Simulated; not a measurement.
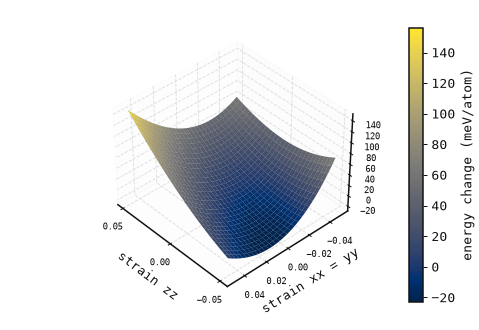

Plotted: map of the energy change over strain zz and strain xx = yy.

Calculation: biaxial strain in the xy plane and strain along z of a crystal, fractional coordinates fixed, by plane-wave density functional theory with PAW datasets, free energies less that of the undisturbed cell, pressure positive in compression. Level: r2SCAN, no spin polarisation.

For which of these solids was it computed?
A. LiCl, Fm-3m (No. 225), 16.9 Å³/atom
B. SbAs, R-3m (No. 166), 25.3 Å³/atom
C. Ca, Im-3m (No. 229), 45.0 Å³/atom

Answer. B, SbAs: energy change from −23 meV/atom to 156 meV/atom. The others give: LiCl, energy change from 0.00 meV/atom to 41.91 meV/atom; Ca, energy change from −4.77 meV/atom to 72.23 meV/atom.

For Ca, limits of the calculation: reference crystal is not relaxed.

For LiCl, limits of the calculation: reference crystal is not relaxed.

For SbAs, limits of the calculation: reference crystal is not relaxed.

Cost: 73 of the runs behind this (r2SCAN single point) took 2.2 to 33 s of wall time each (median 17 s), on one thread of Arm Neoverse N1 or Arm Neoverse V1. The hosts were shared, and the program was a development build.
